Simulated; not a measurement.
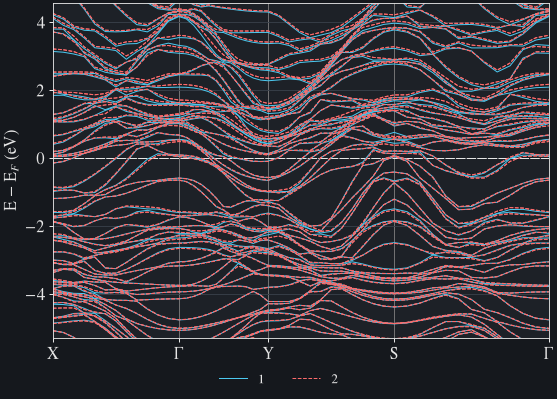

Band structures of a (110) slab cut from TaRu (Pm-3m), ended by TaRu planes, 10 atoms in the cell, by two methods on the same cell. Each is counted from its own Fermi level.

Which curve is which? The methods: PBEsol+SOC, PBEsol.

Answer. 1 is PBEsol; 2 is PBEsol+SOC. PBEsol gives a metal and PBEsol+SOC gives a metal. Spin-orbit coupling splits levels that are degenerate without it.

Settings. PBEsol: DFT PBEsol, scalar-relativistic, plane waves, PAW, no spin polarisation, 11×8×1 k mesh, 420 eV cutoff, Gaussian smearing of 0.1 eV. PBEsol+SOC: DFT PBEsol, spin-orbit coupling, plane waves, PAW, 11×8×1 k mesh, 420 eV cutoff, Gaussian smearing of 0.1 eV.

Run times: of two timed runs behind this, the shorter took 2 min of wall time and the longer 17 min, on 4 threads of Intel Xeon at 2.5 GHz (Skylake/Cascade Lake). Shared hosts; development build.
